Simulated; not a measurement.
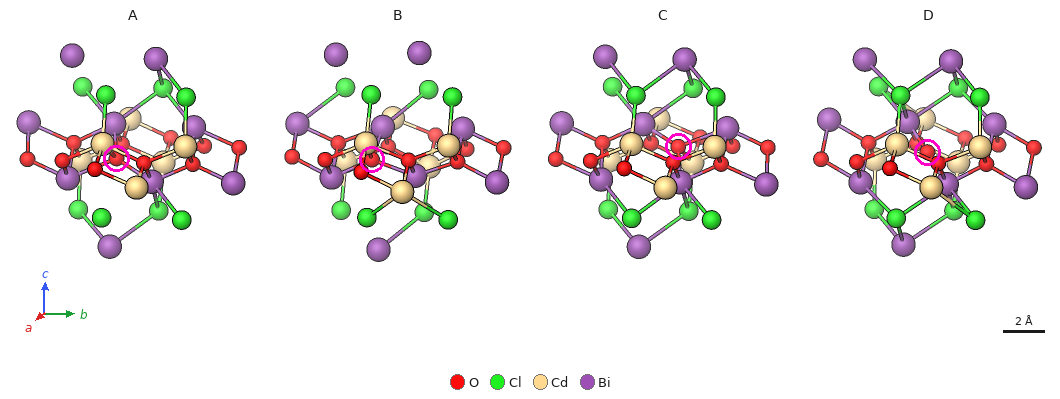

4 geometries from a converged minimum-energy path of a defect cell of composition Cd$_{4}$Bi$_{4}$Cl$_{4}$O$_{7}$ with an O vacancy (19 atoms in the cell), shuffled. Style: ball-and-stick. Shown: the atoms within 5.6 Å of the middle of the path, slightly off an axis. The moving atom is ringed, with any periodic copies. Bonds to atoms that aren't drawn are left out.

All numbers below come from DFT, PAW plane waves, PBE. Run with plane-wave cutoff 420 eV; k-point mesh 2 × 2 × 3; Fermi-Dirac smearing 0.1 eV; 3 movable images; climbing image; force threshold 0.1 eV/Å; iteration limit 40.

**Which frame is the top of the path?**

D. In order along the path, whose images run from 0 to 4: C (image 1, +0.53 eV), D (image 2, +1.21 eV), A (image 3, +0.52 eV), B (image 4, 0.00 eV). It is a vacancy jump: a nearby atom moves into the empty site and leaves its own site empty. An O atom travels furthest, 2.80 Å from end to end, along [2 −3 −1], on a path that bends up to 0.16 Å away from the straight line. At the highest image its nearest neighbour (Bi) is 2.10 Å away, against 2.20 Å at the start, and the surrounding atoms stand up to 0.46 Å off the mean of their end positions.

Limits of the set-up: the k-point mesh may be coarse for a cell with partly filled bands; the periodic images lie only 6.1 Å apart, so the values are limited by the cell's size.

The run took 7.7 min on 4 threads of Arm Neoverse V2, with other jobs on the host, peak memory 2.2 GiB.
